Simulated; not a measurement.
**TiAl17N18 (cell charge +1, with a compensating background) (cell with a defect): density, localisation and related maps**

```xyz
36
Lattice="-4.6953 2.7108 5.0180 0.0000 -5.4217 5.0180 4.6953 2.7108 5.0180" Properties=species:S:1:pos:R:3 pbc="T T T"
Ti    0.0000   -1.8073    7.4903
Al   -1.5684    0.9340    7.5320
Al    3.1583   -1.8196    7.5320
Al    1.5898    0.8855    2.5140
Al    1.5684    0.9340    7.5320
Al   -3.1583   -1.8196    7.5320
Al    0.0000    3.6145    7.5315
Al    0.0000   -1.8072    2.5128
Al   -1.5898    0.8855    2.5140
Al   -1.5856   -0.8918   10.0402
Al    1.5765   -0.8971    4.9826
Al    1.5856   -0.8918   10.0402
Al    0.0000    1.7836    5.0222
Al    0.0000    1.8133   10.0391
Al    0.0000   -3.6276    4.9826
Al    3.1355    1.8042    5.0211
Al   -1.5765   -0.8971    4.9826
Al   -3.1355    1.8042    5.0211
N     0.0000   -1.8072    9.4256
N    -1.5601    0.9035    9.4382
N     3.1276   -1.8115    9.4381
N     1.5675    0.9080    4.4202
N     1.5601    0.9035    9.4382
N    -3.1276   -1.8115    9.4381
N     0.0000    3.6144    9.4416
N     0.0000   -1.8072    4.4458
N    -1.5675    0.9080    4.4202
N    -1.5911   -0.8886    6.9210
N    -3.1336    1.8053    6.9367
N     1.5911   -0.8886    6.9210
N     0.0000   -3.6444    6.9211
N     0.0000    1.8095    6.9261
N     0.0000    1.8111   11.9547
N    -1.5632   -0.9048   11.9441
N     3.1336    1.8053    6.9367
N     1.5632   -0.9048   11.9441
```

Computed without spin polarisation.

Method: DFT PBE, scalar-relativistic, plane waves, PAW.

In a PAW calculation such maps are meaningful between the atoms, not at the nuclei.

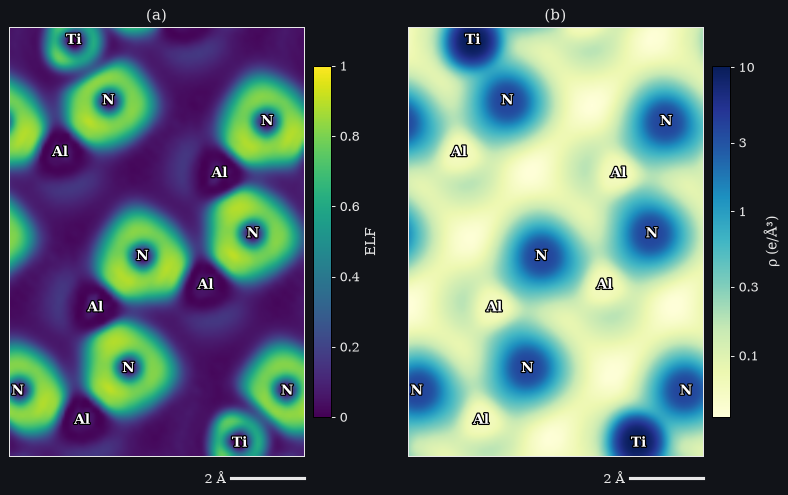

Figure 1. (a) electron localisation function; (b) valence charge density (pseudo) on the (101̄) plane of the calculation cell.

> Read the bonding off the picture.

- The plane passes through Ti, Al and N nuclei.
- Al–N (1.91 Å): the density is about 0.66 e/Å³ at the midpoint; the ELF peaks at about 0.90 in the valence shell of N, 0.8 Å from its nucleus, and is about 0.85 at the midpoint.
- Ti–N (1.92 Å): ρ at the midpoint is about 0.87 e/Å³; the ELF peaks at about 0.85 in the valence shell of N, 0.6 Å from its nucleus, and is about 0.35 at the midpoint.
- Between the atoms the lowest density in this plane is 0.04 e/Å³.
- The features right at Ti lie inside the PAW spheres, where the map follows smoothed inner orbitals and isn't to be read closely.

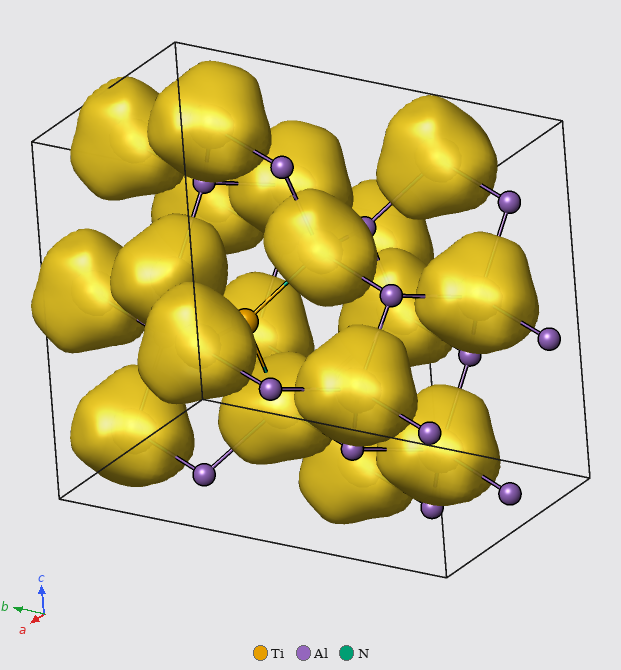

Figure 2. Isosurface of the ELF at 0.65 (yellow), seen at an oblique angle. Core shells and regions of very low density are left out. Sticks mark near contacts.

> Where are the electrons localised?

The ELF exceeds this value in 18 regions on N in which the atom's valence shell and bonds are merged, counted in one cell of 36 atoms. Any copies at cell faces, edges or corners count once. Profiles from the grid: Al–N (1.89 Å): the ELF peaks at about 0.90 between the atoms (a polar covalent bond).

> Does the calculation make it a metal, or give it a gap?

It is gapped, with a Kohn–Sham gap of 3.6 eV on the k-point mesh (the band edges may lie off the mesh, which would make the gap smaller).

Cost: the PBE relaxation behind this (36 atoms in its input) took 6.1 s (wall time) on 8 threads of Intel Xeon Platinum 8488C (Sapphire Rapids), with a peak memory of 0.85 GiB. The command was `dft run input.yaml --threads 8 --pin off --max-ram 16384MiB --backend cpu --events-out ev --progress --plain --runs-dir out`. The host was shared, so the time is rough. The program was a development build.
